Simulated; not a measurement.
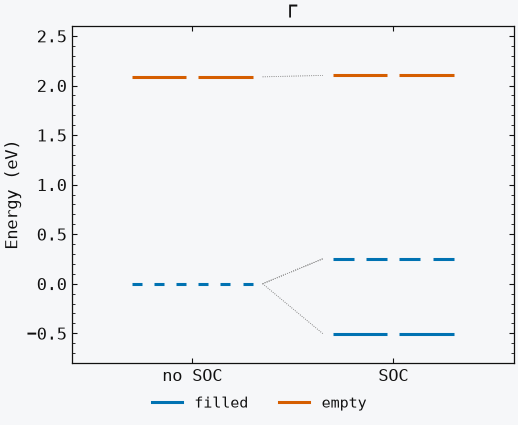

Levels at Γ, each bar one state with spin counted. Zero is the valence top without spin-orbit coupling, and the two sets are aligned on the mean of the six top valence states at Γ.

System: antifluorite-type Na2Te, space group Fm-3m, 3 atoms in the primitive cell, relaxed with r2SCAN; cubic a = 7.278 Å. Run without spin-orbit coupling: PBE, built-in PAW set, 6×6×6 k mesh, 420 eV cutoff, Fermi-Dirac smearing of 0.02 eV. Run with it: PBE, built-in PAW set, 6×6×6 k mesh, 420 eV cutoff, fixed occupations. Neither carries moments.

**How does spin-orbit coupling split the valence top at Γ?**

The threefold valence top at Γ (six states with spin) splits into a fourfold level on top and a twofold one 0.76 eV below it, the split-off level.

**What happens to the direct gaps?**

The vertical gap goes from 2.09 to 1.85 eV at Γ. A third of the splitting is 0.25 eV, which accounts for the change at Γ: the fourfold level rises by about that much.

**And the smallest gap over all k points computed?**

It narrows from 2.09 eV (valence top at Γ, conduction bottom at Γ) to 1.85 eV.

LDA, GGA and most meta-GGA functionals understate gaps. The cell comes from a database of computed structures, and whether it is the stable form of this composition wasn't checked.

Of two timed runs behind this (inputs of 3 atoms), the shorter needed 1.7 s of wall time and the longer 7.2 s, on 2 threads of AMD EPYC 7R13 (Zen 3), plus one NVIDIA H100 GPU for one of the runs. For example: PBE band structure, 1.7 s on 2 threads. The hosts were shared, so the times are rough. The program was a development build.
